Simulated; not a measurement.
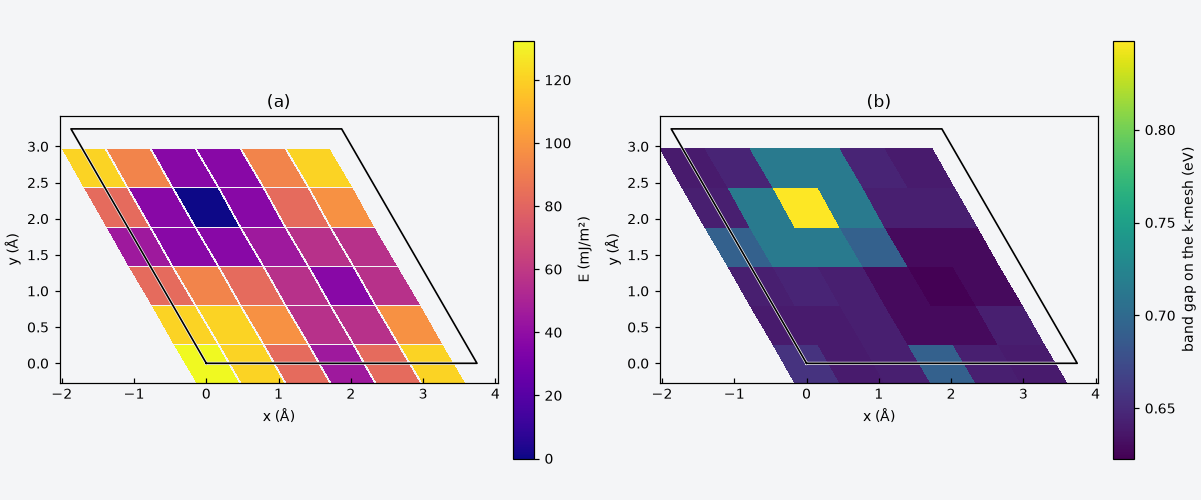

A bilayer of two SnSeS sheets (1T type) (6 atoms in the cell). 
- The upper layer of a bilayer is slid over the lower one; relaxed at each slide: the heights of all atoms; the origin of the map has Se4 above S3.
- Places are given modulo a cell vector. The map is drawn in real space over the plane of the slide.
- Grid: 6 × 6 points; 10 points were computed and 26 follow by symmetry.
- Energies: mJ/m², counted from the lowest grid point.
- All numbers below come from DFT PBE+D3(BJ), scalar-relativistic, plane waves, PAW. Settings: cutoff 420 eV, k-mesh 9×9×1, gaussian smearing 0.05 eV, no spin polarisation.

Panel (a) is the energy; panel (b) is the computed band gap on the k-mesh, in eV.

The picture shows one coloured cell a grid point, the outline of one cell of the plane.

Q: How does the band gap on the k-mesh vary over the map, and what is it at the lowest grid point?

A: It runs from 0.62 eV at (4/6, 2/6) of the cell vectors to 0.85 eV at (2/6, 4/6) of the cell vectors. At the lowest grid point, (2/6, 4/6) of the cell vectors, it is 0.85 eV.

Cost: the run behind this (6 atoms in its input) took 4.5 min (wall time) on 4 threads of Intel Xeon 6975P-C (Granite Rapids). Command: `dft run input.yaml --threads 4 --pin off --max-ram 12288MiB --backend cpu --events-out ev --progress --plain --runs-dir out`. The host was shared, so the time is rough. The program was a development build.
